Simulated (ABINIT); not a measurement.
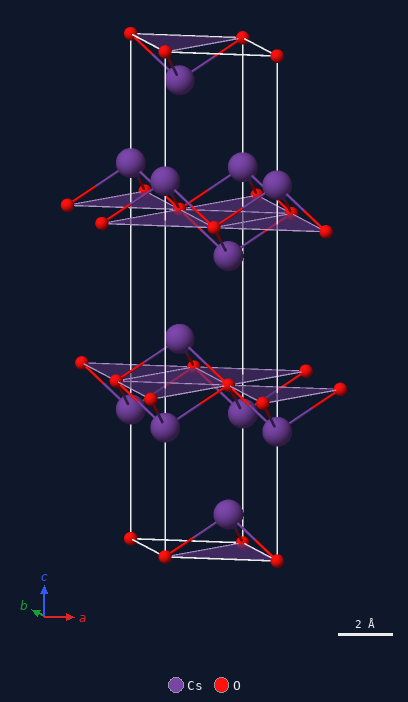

Fig. 1: The structure as given in the input (polyhedral view of the cell 3 times as large as that of the calculation, set on its symmetry axes, seen slightly off an axis; polyhedra are completed across the faces of the cell).

**Effective mass calculation of Cs$_{2}$O (part 1 of 3)**

System: Cs$_{2}$O (R-3m, 3 atoms in the cell).
Method: Kohn-Sham DFT of a periodic cell, LDA-PZ, spin-orbit coupling, JTH PAW LDA v2.0, no spin polarisation (ABINIT 10.8.3).

The structure derives from an entry of the Crystallography Open Database.

**Input**
```
# Datasets
ndtset 3

# Pseudopotentials
pp_dirpath "./"
pseudos "Cs.LDA_PW-JTH.xml, O.LDA_PW-JTH.xml"

# Structure
acell 3*1.0
rprim
     4.0213371932     2.3217201109    11.9619663689
    -4.0213371932     2.3217201109    11.9619663689
     0.0000000000    -4.6434402221    11.9619663689
ntypat 2
znucl 55 8
natom 3
typat 1 1 2
xred
   0.7440000000   0.7440000000   0.7440000000
   0.2560000000   0.2560000000   0.2560000000
            0.0            0.0            0.0

# Plane-wave basis
ecut 20.0
pawecutdg 40.0

# Exchange and correlation
ixc 2

# Bands and occupations
occopt 1

# Spin
nspinor 2
nspden 1
pawspnorb 1

# SCF cycle
nstep 80
diemac 6.0
nnsclo 3

# Output
iomode 3
prteig 0
prtebands 0

# Dataset 1: ground state
kptopt1 4
ngkpt1 5 5 5
nshiftk1 1
shiftk1 0.0 0.0 0.0
nband1 24
tolvrs1 1.0e-11
prtden1 1
prtwf1 0

# Datasets 2 and 3: the band edges
kptopt2 0
nkpt2 2
kpt2
  0.4000000000 0.0 0.0
  0.0 0.0 0.0
istwfk2 2*1
nband2 30
getden2 1
kptopt3 0
nkpt3 2
kpt3
  0.4000000000 0.0 0.0
  0.0 0.0 0.0
istwfk3 2*1
nband3 30
getden3 1

# Dataset 2: bands at fixed density
iscf2 -2
nbdbuf2 2
tolwfr2 1.0e-20
nstep2 200

# Dataset 3: effective masses
iscf3 -3
getwfk3 2
rfelfd3 2
rfdir3 1 1 1
nqpt3 1
qpt3 0.0 0.0 0.0
tolwfr3 1.0e-20
nbdbuf3 2
nstep3 200
efmas3 1
efmas_bands3 23 24 25 26
efmas_calc_dirs3 1
efmas_n_dirs3 5
efmas_dirs3
  1 0 0
  0 1 0
  0 0 1
  1 1 0
  1 1 1
efmas_ntheta3 60
prtwf3 0
prtden3 0
prtpot3 0
```

Launched with:
```bash
abinit run.abi > log 2>&1
```

**The program's output**
```
.Version 10.8.3 of ABINIT
 DATASET    1 : space group R3 2 (#155); Bravais hR (rhombohedral)
================================================================================
 Values of the parameters that define the memory need for DATASET  1.
     intxc =       0    ionmov =       0      iscf =      17    lmnmax =      18
     lnmax =       6     mgfft =      54  mpssoang =       3    mqgrid =    3001
     natom =       3  nloc_mem =       2    nspden =       1   nspinor =       2
    nsppol =       1      nsym =       6    n1xccc =       1    ntypat =       2
    occopt =       1   xclevel =       1
       mpw =        2875          nfft =      157464          nkpt =          25
 PAW method is used; the additional fine FFT grid is defined by:
   mgfftf=        75    nfftf =    421875
================================================================================
================================================================================

 DATASET    2 : space group R3 2 (#155); Bravais hR (rhombohedral)
================================================================================
 Values of the parameters that define the memory need for DATASET  2.
     intxc =       0    ionmov =       0      iscf =      -2    lmnmax =      18
     lnmax =       6     mgfft =      54  mpssoang =       3    mqgrid =    3001
     natom =       3  nloc_mem =       2    nspden =       1   nspinor =       2
    nsppol =       1      nsym =       6    n1xccc =       1    ntypat =       2
    occopt =       1   xclevel =       1
       mpw =        2872          nfft =      157464          nkpt =           2
 PAW method is used; the additional fine FFT grid is defined by:
   mgfftf=        75    nfftf =    421875
================================================================================
================================================================================

 DATASET    3 : space group R3 2 (#155); Bravais hR (rhombohedral)
================================================================================
 Values of the parameters that define the memory need for DATASET  3 (RF).
     intxc =       0      iscf =      -3    lmnmax =      18     lnmax =       6
     mgfft =      54  mpssoang =       3    mqgrid =    3001     natom =       3
  nloc_mem =       2    nspden =       1   nspinor =       2    nsppol =       1
      nsym =       6    n1xccc =       1    ntypat =       2    occopt =       1
   xclevel =       1
      nfft =      157464          nkpt =           2
================================================================================
================================================================================

--------------------------------------------------------------------------------
------------- Echo of variables that govern the present computation ------------
--------------------------------------------------------------------------------
 -outvars: echo values of preprocessed input variables --------
            acell      1.0000000000E+00  1.0000000000E+00  1.0000000000E+00 Bohr
              amu      1.32905430E+02  1.59994000E+01
           diemac      6.00000000E+00
             ecut      2.00000000E+01 Hartree
           getden1          0
           getden2          1
           getden3          1
           getwfk1          0
           getwfk2          0
           getwfk3          2
             iscf1         17
             iscf2         -2
             iscf3         -3
              ixc           2
           jdtset        1    2    3
           kptopt1          4
           kptopt2          0
           kptopt3          0
         kptrlatt        5    0    0      0    5    0      0    0    5
          kptrlen1     4.02133719E+01
          kptrlen2     3.00000000E+01
          kptrlen3     3.00000000E+01
            natom           3
            nband1         24
            nband2         30
            nband3         30
           nbdbuf1          0
           nbdbuf2          2
           nbdbuf3          2
           ndtset           3
            ngfft          54      54      54
          ngfftdg          75      75      75
             nkpt1         25
             nkpt2          2
             nkpt3          2
           nnsclo           3
             nqpt1          0
             nqpt2          0
             nqpt3          1
          nspinor           2
            nstep1         80
            nstep2        200
            nstep3        200
             nsym           6
           ntypat           2
        optdriver1          0
        optdriver2          0
        optdriver3          1
        pawcpxocc           2
        pawecutdg      4.00000000E+01 Hartree
        pawspnorb           1
           prtden1          1
           prtden2          1
           prtden3          0
        prtebands           0
           prteig           0
            prtwf1          0
            prtwf2          1
            prtwf3          0
           rfelfd1          0
           rfelfd2          0
           rfelfd3          2
            rprim      4.0213371932E+00  2.3217201109E+00  1.1961966369E+01
                      -4.0213371932E+00  2.3217201109E+00  1.1961966369E+01
                       0.0000000000E+00 -4.6434402221E+00  1.1961966369E+01
           shiftk1     0.00000000E+00  0.00000000E+00  0.00000000E+00
           shiftk2     5.00000000E-01  5.00000000E-01  5.00000000E-01
           shiftk3     5.00000000E-01  5.00000000E-01  5.00000000E-01
          spgroup         155
           tolvrs1     1.00000000E-11
           tolvrs2     0.00000000E+00
           tolvrs3     0.00000000E+00
           tolwfr1     0.00000000E+00
           tolwfr2     1.00000000E-20
           tolwfr3     1.00000000E-20
            typat      1  1  2
           useylm           1
           xangst     -1.0847460307E-16 -1.1811298572E-10  1.4128559990E+01
                      -1.0906696850E-17 -4.0640933388E-11  4.8614399967E+00
                       0.0000000000E+00  0.0000000000E+00  0.0000000000E+00
            xcart     -2.0498729142E-16 -2.2320119492E-10  2.6699108935E+01
                      -2.0610669985E-17 -7.6800233604E-11  9.1867901713E+00
                       0.0000000000E+00  0.0000000000E+00  0.0000000000E+00
             xred      7.4400000000E-01  7.4400000000E-01  7.4400000000E-01
                       2.5600000000E-01  2.5600000000E-01  2.5600000000E-01
                       0.0000000000E+00  0.0000000000E+00  0.0000000000E+00
            znucl       55.00000    8.00000

================================================================================

 chkinp: Checking input parameters for consistency, jdtset=   1.

 chkinp: Checking input parameters for consistency, jdtset=   2.

 chkinp: Checking input parameters for consistency, jdtset=   3.

================================================================================
== DATASET  1 ==================================================================

--- !DatasetInfo
iteration_state: {dtset: 1, }
dimensions: {natom: 3, nkpt: 25, mband: 24, nsppol: 1, nspinor: 2, nspden: 1, mpw: 2875, }
cutoff_energies: {ecut:  20.0, pawecutdg:  40.0, }
electrons: {nelect:   2.40000000E+01, charge:   0.00000000E+00, occopt:   1.00000000E+00, tsmear:   1.00000000E-02, }
meta: {optdriver: 0, ionmov: 0, optcell: 0, iscf: 17, paral_kgb: 0, }
...

 Exchange-correlation functional for the present dataset will be:
  LDA: Perdew-Zunger-Ceperley-Alder - ixc=2
  J.P.Perdew and A.Zunger, PRB 23, 5048 (1981)

 Real(R)+Recip(G) space primitive vectors, cartesian coordinates (Bohr,Bohr^-1):
 R(1)=  4.0213372  2.3217201 11.9619664  G(1)=  0.1243368  0.0717859  0.0278661
 R(2)= -4.0213372  2.3217201 11.9619664  G(2)= -0.1243368  0.0717859  0.0278661
 R(3)=  0.0000000 -4.6434402 11.9619664  G(3)=  0.0000000 -0.1435717  0.0278661
 Unit cell volume ucvol=  6.7009161E+02 bohr^3
 Angles (23,13,12)=  3.65276644E+01  3.65276644E+01  3.65276644E+01 degrees

 Coarse grid specifications (used for wave-functions):

 getcut: wavevector=  0.0000  0.0000  0.0000  ngfft=  54  54  54
         ecut(hartree)=     20.000   => boxcut(ratio)=   2.09093

 Fine grid specifications (used for densities):

 getcut: wavevector=  0.0000  0.0000  0.0000  ngfft=  75  75  75
         ecut(hartree)=     40.000   => boxcut(ratio)=   2.02582

--- Pseudopotential description ------------------------------------------------
- pspini: atom type   1  psp file is ./Cs.LDA_PW-JTH.xml
 Pseudopotential format is: paw10
 basis_size (lnmax)=  6 (lmn_size= 18), orbitals=   0   0   1   1   2   2
 Spheres core radius: rc_sph= 2.20660278
 Shapefunction is SIN type: shapef(r)=[sin(pi*r/rshp)/(pi*r/rshp)]**2
 Radius for shape functions =  2.00394208
 Compensation charge density is not taken into account in XC energy/potential

- pspini: atom type   2  psp file is ./O.LDA_PW-JTH.xml
 Pseudopotential format is: paw10
 basis_size (lnmax)=  4 (lmn_size=  8), orbitals=   0   0   1   1
 Spheres core radius: rc_sph= 1.41465230
 Shapefunction is SIN type: shapef(r)=[sin(pi*r/rshp)/(pi*r/rshp)]**2
 Radius for shape functions =  1.20231231
 Compensation charge density is not taken into account in XC energy/potential

   2.67811426E+03                                ecore*ucvol(ha*bohr**3)
--------------------------------------------------------------------------------

================================================================================

--- !BeginCycle
iteration_state: {dtset: 1, }
solver: {iscf: 17, nstep: 80, nline: 4, wfoptalg: 10, }
tolerances: {tolvrs: 1.00E-11, }
...

     iter   Etot(hartree)      deltaE(h)  residm     nres2
 ETOT  1  -57.582137745058    -5.758E+01 2.849E-02 1.092E+02
 ETOT  2  -57.537626046982     4.451E-02 1.046E-04 2.853E+02
 ETOT  3  -57.390526270560     1.471E-01 2.322E-07 4.066E+00
 ETOT  4  -57.382462146738     8.064E-03 6.904E-08 7.808E+00
 ETOT  5  -57.377355555724     5.107E-03 2.718E-08 1.755E-01
 ETOT  6  -57.377148758661     2.068E-04 1.169E-09 3.133E-02
 ETOT  7  -57.377039705066     1.091E-04 1.340E-09 3.164E-03
 ETOT  8  -57.377038726183     9.789E-07 5.106E-11 1.292E-04
 ETOT  9  -57.377039025789    -2.996E-07 5.127E-13 7.803E-05
 ETOT 10  -57.377038838052     1.877E-07 2.954E-12 3.783E-06
 ETOT 11  -57.377038830416     7.636E-09 9.968E-14 1.564E-07
 ETOT 12  -57.377038830263     1.524E-10 2.262E-15 2.499E-10
 ETOT 13  -57.377038830267    -3.439E-12 1.192E-18 1.679E-11
 ETOT 14  -57.377038830266     3.126E-13 2.009E-19 1.106E-12

 At SCF step   14       nres2   =  1.11E-12 < tolvrs=  1.00E-11 =>converged.

 Cartesian components of stress tensor (hartree/bohr^3)
  sigma(1 1)=  8.32664573E-05  sigma(3 2)=  5.05573840E-14
  sigma(2 2)=  8.32664573E-05  sigma(3 1)=  0.00000000E+00
  sigma(3 3)=  5.43424769E-05  sigma(2 1)=  0.00000000E+00
```

The ABINIT run behind this (3 atoms in its input) needed 13 min (wall time) on one thread of Arm Neoverse V1. The host was shared with other jobs, which can slow a run.
